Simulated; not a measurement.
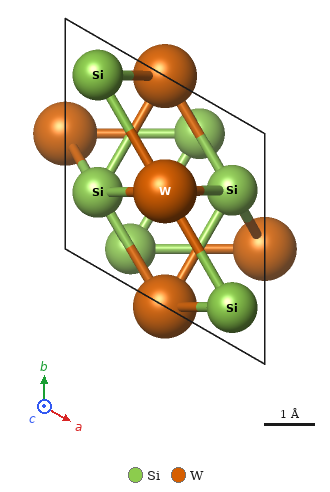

Fig. 1: The starting structure (ball-and-stick view of the cell of the calculation, along the c axis). Near neighbours in the crystal (not all of them lie inside the picture): Si has 5 Si at 2.57 to 2.69 Å and 5 W at 2.59 to 2.69 Å; W has 10 Si at 2.59 to 2.69 Å.

Geometry relaxation of WSi2 (part 1 of 2)

System: WSi2 (P6₂22, 9 atoms in the cell).
Method: DFT PBE, scalar-relativistic, plane waves, PAW, PAW set soft_1, no spin polarisation.

The structure derives from a Materials Project entry.

The program's output:
```
Engine: dft, x86_64-unknown-linux-gnu
Pseudopotentials: kind: paw
Pseudopotential: Si, paw, valence charge 4, recommended cutoff 420 eV (normal), [file]
Pseudopotential: W, paw, valence charge 14, recommended cutoff 420 eV (normal), [file]
Functional definition: PBE
  parameter kappa = 0.804
  parameter beta = 0.06672455060314922
  exchange = pbe_x(kappa = kappa, mu = beta*pi^2/3)
  correlation = pbe_c(beta = beta)
Crystal: 9 atoms, lattice volume = 122.816 Å³
Basis set: ecut = 420 eV, 2405 PW (Γ), exchange–correlation on 64×64×90 points (8 copies of the dense FFT grid, shifted against one another)
Bands: 42, of which v1, the nominal top of the filled ones, is band 33 counted from 1 (32 counted from 0)
Symmetry: 12 space group operations
Space group: P6222 (ITA 180), of the structure as read, at distance tolerance 5.0e-5 Å
k-points: 48 of 486 (time reversal used)
Non-local potential: Si, projectors of the file, l = 0: 2, l = 1: 2, l = 2: 1
Non-local potential: W, projectors of the file, l = 0: 3, l = 1: 2, l = 2: 2, l = 3: 1
PAW form: soft (Blöchl's): semilocal exchange-correlation on the pseudo side does not see the compensation charge
PAW one-centre angular grid: Si, 110 points (default); XC on 64 Gauss nodes
PAW one-centre angular grid: W, 590 points (default); XC on 64 Gauss nodes
Initial density: superposition of atomic densities (chi_scale 0.1, normalization cell, long waves kept (reshape's long-wave potential 0.00 eV rms))
Initial wavefunctions: pseudopotential atomic-orbital guess
Functional: x = pbe(κ = 0.804, μ = 0.2195149727645171), c = pbe(β = 0.06672455060314922)
SCF iter   1: F=—  HF=-34975.952130 eV  |F-HF|=—  |Δ(HF+E_count)|=         —  Δρ=4.89e-2  dr2=3.07e0  ethr=3.10e-3  ⟨swp⟩=7.6  Hψ=9655  notcnv=0
preconditioner: auto → Kerker (q_TF=auto, 2.460 Å⁻¹)  [metal: Δε(μ)=0.065 eV  Ē_g=7.637 eV  σ=0.100 eV  W_gap=0.35  n_scr=34 (ndim 8)  ℏωp=21.7 eV  f_vac=0.000  D(μ)=0.65/eV (n_scr^D=2)]
SCF iter   2: F=—  HF=-34975.263196 eV  |F-HF|=—  |Δ(HF+E_count)|=   6.89e-1  Δρ=2.60e-2  dr2=6.51e-1  ethr=3.10e-3  ⟨swp⟩=2.5  Hψ=3462  notcnv=0  defer=120
preconditioner: auto → Resta (q_TF=auto, 2.460 Å⁻¹)  ε∞=9.3  [insulator: Δε(μ)=0.127 eV  Ē_g=7.543 eV  σ=0.100 eV  W_gap=0.63  n_scr=34 (ndim 8)  ℏωp=21.7 eV  f_vac=0.000  D(μ)=0.27/eV (n_scr^D=0)  ε∞_Penn≈9.3]
SCF iter   3: F=—  HF=-34975.070408 eV  |F-HF|=—  |Δ(HF+E_count)|=   1.93e-1  Δρ=6.74e-3  dr2=4.90e-2  ethr=9.86e-4  ⟨swp⟩=3.2  Hψ=3471  notcnv=0  defer=121
SCF iter   4: F=—  HF=-34975.056427 eV  |F-HF|=—  |Δ(HF+E_count)|=   1.40e-2  Δρ=4.05e-4  dr2=1.25e-4  ethr=7.43e-5  ⟨swp⟩=2.0  Hψ=3104  notcnv=0  defer=121
SCF iter   5: F=—  HF=-34975.056417 eV  |F-HF|=—  |Δ(HF+E_count)|=   1.04e-5  Δρ=5.87e-5  dr2=3.02e-6  ethr=1.90e-7  ⟨swp⟩=2.2  Hψ=3239  notcnv=0  defer=121
SCF iter   6: F=—  HF=-34975.056665 eV  |F-HF|=—  |Δ(HF+E_count)|=   2.48e-4  Δρ=1.09e-5  dr2=1.10e-7  ethr=1.52e-10  ⟨swp⟩=15.3  Hψ=14715  notcnv=0
SCF iter   7: F=-34975.056665 eV  HF=-34975.056665 eV  |F-HF|=9.17e-10  |Δ(HF+E_count)|=   1.40e-8  Δρ=1.28e-6  dr2=2.29e-9  ethr=1.52e-10  ⟨swp⟩=7.0  Hψ=10169  notcnv=0
SCF 1 converged in 7 iterations: F = -34975.056665 eV  dr2 = 2.29e-9
  greatest PAW one-centre occupation: 0.999 electrons in one spin orbital (limit 2), on the W atom at site 8 (counted from 0), in its partial waves of l = 0
relax step   1: F+E_penalty+E_count = -34975.05666473 eV  Δ(F+E_penalty+E_count) = +0.000e0 eV  max|allowed force component| = 5.469e-3 eV/Å  Δτ_max = 0.0000 Å  P = -0.449 GPa  Ω = 122.816 Å³  (7 SCF iters, dr2 threshold 1.00e-7 eV, accepted)
Crystal: 9 atoms, lattice volume = 122.458 Å³
Initial density: handed on by an earlier stage of this run
Initial wavefunctions: those handed on with the density
iter 1 solved again at ethr=4.98e-8 eV; its pass at ethr=3.10e-3 eV (dr2=3.29e-5 eV) is discarded
SCF iter   1: F=—  HF=-34975.056812 eV  |F-HF|=—  |Δ(HF+E_count)|=         —  Δρ=1.39e-4  dr2=2.86e-5  ethr=4.98e-8  ⟨swp⟩=3.0  Hψ=9421  notcnv=0
preconditioner: auto → Resta (q_TF=auto, 2.461 Å⁻¹)  ε∞=9.4  [insulator: Δε(μ)=0.141 eV  Ē_g=7.506 eV  σ=0.100 eV  W_gap=0.68  n_scr=34 (ndim 8)  ℏωp=21.7 eV  f_vac=0.000  D(μ)=0.21/eV (n_scr^D=0)  ε∞_Penn≈9.4]
SCF iter   2: F=—  HF=-34975.057051 eV  |F-HF|=—  |Δ(HF+E_count)|=   2.39e-4  Δρ=8.21e-5  dr2=9.14e-6  ethr=4.33e-8  ⟨swp⟩=1.0  Hψ=2016  notcnv=0
iter 3 did not close the SCF: its close was put off for the readings that it lacked (scf_convergence_deferred on its scf_iter line)
SCF iter   3: F=-34975.057047 eV  HF=-34975.057047 eV  |F-HF|=1.81e-8  |Δ(HF+E_count)|=   3.41e-6  Δρ=9.39e-6  dr2=8.36e-8  ethr=1.38e-8  ⟨swp⟩=2.3  Hψ=2868  notcnv=0
iter 4 did not close the SCF: its close was put off for the readings that it lacked (scf_convergence_deferred on its scf_iter line)
SCF iter   4: F=-34975.057047 eV  HF=-34975.057047 eV  |F-HF|=1.16e-10  |Δ(HF+E_count)|=   1.73e-8  Δρ=9.75e-7  dr2=8.12e-10  ethr=1.27e-10  ⟨swp⟩=2.3  Hψ=3152  notcnv=0
iter 5 did not close the SCF: its close was put off for the readings that it lacked (scf_convergence_deferred on its scf_iter line)
SCF iter   5: F=-34975.057047 eV  HF=-34975.057047 eV  |F-HF|=2.18e-11  |Δ(HF+E_count)|=  2.18e-11  Δρ=1.96e-7  dr2=3.87e-11  ethr=1.23e-12  ⟨swp⟩=2.1  Hψ=2968  notcnv=0
SCF iter   6: F=-34975.057047 eV  HF=-34975.057047 eV  |F-HF|=7.28e-12  |Δ(HF+E_count)|=  7.28e-12  Δρ=2.79e-8  dr2=1.28e-12  ethr=1.00e-12  ⟨swp⟩=4.0  Hψ=8250  notcnv=0
SCF 2 converged in 6 iterations: F = -34975.057047 eV  dr2 = 1.28e-12
  greatest PAW one-centre occupation: 0.999 electrons in one spin orbital (limit 2), on the W atom at site 7 (counted from 0), in its partial waves of l = 0
relax step   2: F+E_penalty+E_count = -34975.05704710 eV  Δ(F+E_penalty+E_count) = -3.824e-4 eV  max|allowed force component| = 5.666e-3 eV/Å  Δτ_max = 0.0005 Å  P = +0.201 GPa  Ω = 122.458 Å³  energy of the carried Pulay correction = +8.631e-5 eV  (6 SCF iters, dr2 threshold 7.91e-7 eV, accepted)
Crystal: 9 atoms, lattice volume = 122.569 Å³
iter 1 solved again at ethr=5.49e-9 eV; its pass at ethr=3.10e-3 eV (dr2=3.62e-6 eV) is discarded
SCF iter   1: F=—  HF=-34975.056851 eV  |F-HF|=—  |Δ(HF+E_count)|=         —  Δρ=4.23e-5  dr2=2.85e-6  ethr=5.49e-9  ⟨swp⟩=2.8  Hψ=9384  notcnv=0
preconditioner: auto → Resta (q_TF=auto, 2.461 Å⁻¹)  ε∞=9.4  [insulator: Δε(μ)=0.141 eV  Ē_g=7.500 eV  σ=0.100 eV  W_gap=0.68  n_scr=34 (ndim 8)  ℏωp=21.7 eV  f_vac=0.000  D(μ)=0.21/eV (n_scr^D=0)  ε∞_Penn≈9.4]
SCF iter   2: F=—  HF=-34975.057095 eV  |F-HF|=—  |Δ(HF+E_count)|=   2.45e-4  Δρ=2.35e-5  dr2=7.45e-7  ethr=4.32e-9  ⟨swp⟩=2.4  Hψ=2971  notcnv=0
iter 3 did not close the SCF: its close was put off for the readings that it lacked (scf_convergence_deferred on its scf_iter line)
SCF iter   3: F=-34975.057095 eV  HF=-34975.057095 eV  |F-HF|=5.19e-9  |Δ(HF+E_count)|=   2.68e-7  Δρ=3.86e-6  dr2=1.61e-8  ethr=1.13e-9  ⟨swp⟩=2.2  Hψ=2806  notcnv=0
iter 4 did not close the SCF: its close was put off for the readings that it lacked (scf_convergence_deferred on its scf_iter line)
SCF iter   4: F=-34975.057095 eV  HF=-34975.057095 eV  |F-HF|=1.67e-10  |Δ(HF+E_count)|=   2.28e-9  Δρ=6.94e-7  dr2=4.93e-10  ethr=2.43e-11  ⟨swp⟩=2.1  Hψ=3010  notcnv=0
iter 5 did not close the SCF: its close was put off for the readings that it lacked (scf_convergence_deferred on its scf_iter line)
SCF iter   5: F=-34975.057095 eV  HF=-34975.057095 eV  |F-HF|=7.28e-12  |Δ(HF+E_count)|=  5.82e-11  Δρ=1.07e-7  dr2=1.23e-11  ethr=1.00e-12  ⟨swp⟩=2.4  Hψ=2920  notcnv=0
SCF iter   6: F=-34975.057095 eV  HF=-34975.057095 eV  |F-HF|=7.28e-12  |Δ(HF+E_count)|=    0.00e0  Δρ=2.23e-8  dr2=5.64e-13  ethr=1.00e-12  ⟨swp⟩=3.8  Hψ=7629  notcnv=0
SCF 3 converged in 6 iterations: F = -34975.057095 eV  dr2 = 5.64e-13
relax step   3: F+E_penalty+E_count = -34975.05709521 eV  Δ(F+E_penalty+E_count) = -4.811e-5 eV  max|allowed force component| = 4.888e-4 eV/Å  Δτ_max = 0.0003 Å  P = +0.001 GPa  Ω = 122.569 Å³  energy of the carried Pulay correction = +5.966e-5 eV  (6 SCF iters, dr2 threshold 1.05e-7 eV, accepted)
Initial wavefunctions: pseudopotential atomic-orbital guess (no wavefunctions were taken with the density)
iter 1 solved again at ethr=2.66e-7 eV; its pass at ethr=3.10e-3 eV (dr2=1.75e-4 eV) is discarded
SCF iter   1: F=—  HF=-34975.056785 eV  |F-HF|=—  |Δ(HF+E_count)|=         —  Δρ=4.04e-6  dr2=9.42e-9  ethr=2.66e-7  ⟨swp⟩=3.1  Hψ=14054  notcnv=0
eigensolver tolerance schedule: the retry pair's looser diagonalisation over-reported the residual by 18611.34 of it (diagonalisation noise at an unbounded share of the residual, at the tolerance the schedule requests for it); recorded, not acted on — ethr = c·dr2/N_el stays at c = 1.0e-1
SCF iter   2: F=—  HF=-34975.057038 eV  |F-HF|=—  |Δ(HF+E_count)|=   2.53e-4  Δρ=2.13e-6  dr2=2.92e-9  ethr=1.43e-11  ⟨swp⟩=3.0  Hψ=4483  notcnv=0
SCF iter   3: F=—  HF=-34975.057038 eV  |F-HF|=—  |Δ(HF+E_count)|=  1.16e-10  Δρ=1.41e-6  dr2=1.06e-9  ethr=4.43e-12  ⟨swp⟩=1.0  Hψ=2016  notcnv=0
iter 4 did not close the SCF: its close was put off for the readings that it lacked (scf_convergence_deferred on its scf_iter line)
SCF iter   4: F=-34975.057038 eV  HF=-34975.057038 eV  |F-HF|=7.28e-12  |Δ(HF+E_count)|=  2.55e-10  Δρ=9.24e-8  dr2=5.44e-12  ethr=1.61e-12  ⟨swp⟩=2.7  Hψ=3418  notcnv=0
iter 5 did not close the SCF: its close was put off for the readings that it lacked (scf_convergence_deferred on its scf_iter line)
SCF iter   5: F=-34975.057038 eV  HF=-34975.057038 eV  |F-HF|=2.91e-11  |Δ(HF+E_count)|=  1.46e-11  Δρ=1.13e-8  dr2=4.82e-14  ethr=1.00e-12  ⟨swp⟩=1.0  Hψ=2016  notcnv=0
iter 6 did not close the SCF: its close was put off for the readings that it lacked (scf_convergence_deferred on its scf_iter line)
SCF iter   6: F=-34975.057038 eV  HF=-34975.057038 eV  |F-HF|=7.28e-12  |Δ(HF+E_count)|=  2.18e-11  Δρ=2.50e-9  dr2=5.10e-15  ethr=1.00e-12  ⟨swp⟩=1.0  Hψ=2016  notcnv=0
iter 7 did not close the SCF: its close was put off for the readings that it lacked (scf_convergence_deferred on its scf_iter line)
SCF iter   7: F=-34975.057038 eV  HF=-34975.057038 eV  |F-HF|=1.46e-11  |Δ(HF+E_count)|=    0.00e0  Δρ=5.03e-10  dr2=1.92e-16  ethr=1.00e-12  ⟨swp⟩=1.0  Hψ=2016  notcnv=0
SCF iter   8: F=-34975.057038 eV  HF=-34975.057038 eV  |F-HF|=0.00e0  |Δ(HF+E_count)|=  7.28e-12  Δρ=1.81e-10  dr2=5.37e-17  ethr=1.00e-12  ⟨swp⟩=2.5  Hψ=4390  notcnv=0
SCF 4 converged in 8 iterations: F = -34975.057038 eV  dr2 = 5.37e-17
relax step   4: F+E_penalty+E_count = -34975.05703760 eV  Δ(F+E_penalty+E_count) = +5.761e-5 eV  max|allowed force component| = 4.897e-4 eV/Å  Δτ_max = 0.0000 Å  P = +0.001 GPa  Ω = 122.569 Å³  stress off target by 1.53e-2 GPa  SCF on the basis re-selected at this cell (its energy is not comparable with the rows above)  (8 SCF iters)
```

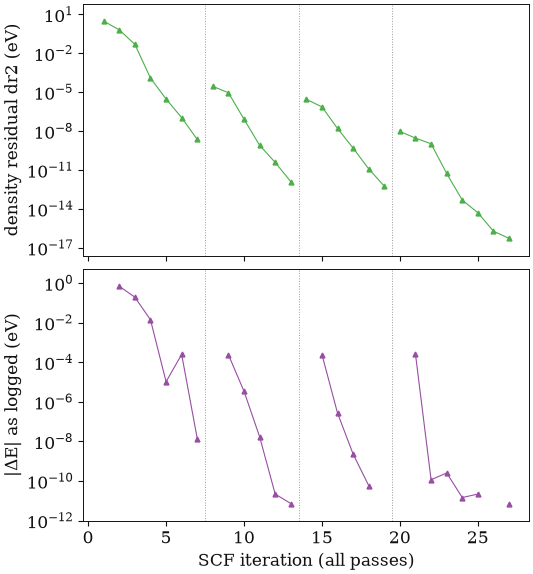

Fig. 2: Convergence of the self-consistent field: density residual dr2 and size of the energy change against the SCF iteration. The dotted lines part the SCF passes of the relaxation: geometry steps, rejected trials and re-solves on a re-selected basis. The passes take 7, 6, 6 and 8 iterations.

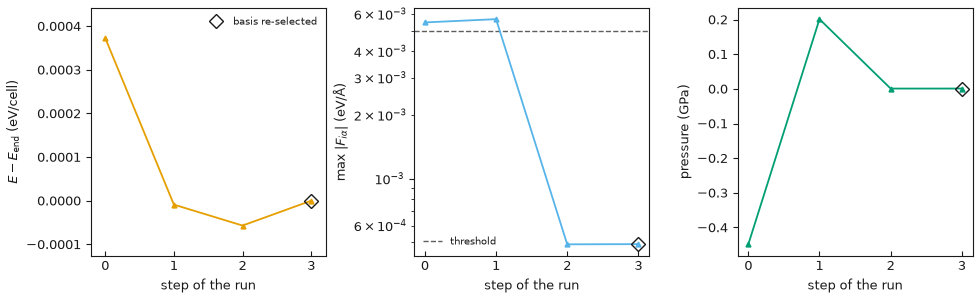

Fig. 3: Progress of the relaxation, step by step (the first geometry is step 0 here and step 1 in the log). No atom moves by more than 0.005 Å relative to the cell. After 2 geometry steps the energy has fallen by 0.4 meV per cell of the calculation. Largest force component: 0.0055 eV/Å at the start, 0.00049 eV/Å at the end. The pressure goes from −0.45 to 0.00 GPa. A last SCF at the same geometry on a re-selected plane-wave basis shifts the energy by +0.1 meV per cell of the calculation.

```
basis re-selected at this cell: Δ(F+E_penalty+E_count) = +5.761e-5 eV, ΔP = +0.000 GPa vs the last step (what re-selecting the basis moved, of the pressure what is left beyond the Pulay correction that the steps carried, after the strain that the cell walked since its last selection, with what the two solves' SCF thresholds leave and, on support functions, any second-order correction that the steps lacked; it is no measure of the basis error at this ecutwfc). This SCF's stress stands 1.53e-2 GPa from its target on what of the cell is left free (relax.cell.stress_tol is 5.00e-2 GPa) and its largest allowed force component is 4.90e-4 eV/Å (relax.f_tol is 5.00e-3 eV/Å): within both
SCF converged after 8 iterations
Free energy (F): -34975.057038 eV
Harris-Foulkes:  -34975.057038 eV  (|F-HF|=0.00e0)
Internal energy: -34975.055991 eV  (E = F + TS)
E sigma→0 (E₀):  -34975.056514 eV
Entropy (-TS):   -0.001047 eV (-0.116 meV/atom)
Fermi energy:    17.070651 eV
--- Per-component energies (eV) ---
  E_band       = -253.754427
  E_kinetic    = 1536.853436
  E_local      = -2665.234193  (includes V_loc(G=0)·N_el)
  E_nonlocal   = 54.059154
  E_hartree    = 1156.415708
  E_xc         = -1153.629020
  E_vxc        = -997.001027  (∫ρ·V_xc dr)
  E_paw        = -28802.123840  (= ΣΔE_a)
  E_vpaw       = -495.263869  (= ΣTr[D̂ρ^β])
  E_aug_tail   = 0.000657  (compensation charges beyond the density's cutoff)
  E_ewald      = -5101.397892
  E_smearing   = -0.001047  (= −TS)
  E_closure    = 0.000000  (closes the sum)
  Σ components = -34975.057038   (vs F -34975.057038, Δ=0.00e0)
--- Forces (eV/Å), atoms counted from 1 ---
  atom   1  Si    -0.00000000     0.00048972    -0.00000000
  atom   2  Si    -0.00042411     0.00024486     0.00000000
  atom   3  Si     0.00042411     0.00024486     0.00000000
  atom   4  Si     0.00000000    -0.00048972     0.00000000
  atom   5  Si     0.00042411    -0.00024486    -0.00000000
  atom   6  Si    -0.00042411    -0.00024486     0.00000000
  atom   7  W     -0.00000000    -0.00000000    -0.00000000
  atom   8  W      0.00000000     0.00000000     0.00000000
  atom   9  W      0.00000000     0.00000000     0.00000000
  max |Σ_I F_I| component: 1.41e-16 eV/Å
```

Time and hardware: the PBE cell relaxation behind this (9 atoms in its input) needed 7.8 s (wall time) on 4 threads of AMD EPYC 9R45 (Zen 5), with a peak memory of 0.6 GiB. Launch command: `dft run input.yaml --threads 4 --pin off --max-ram 8192MiB --backend cpu --events-out ev --progress --plain --runs-dir out`. The host was shared, and the program was a development build.
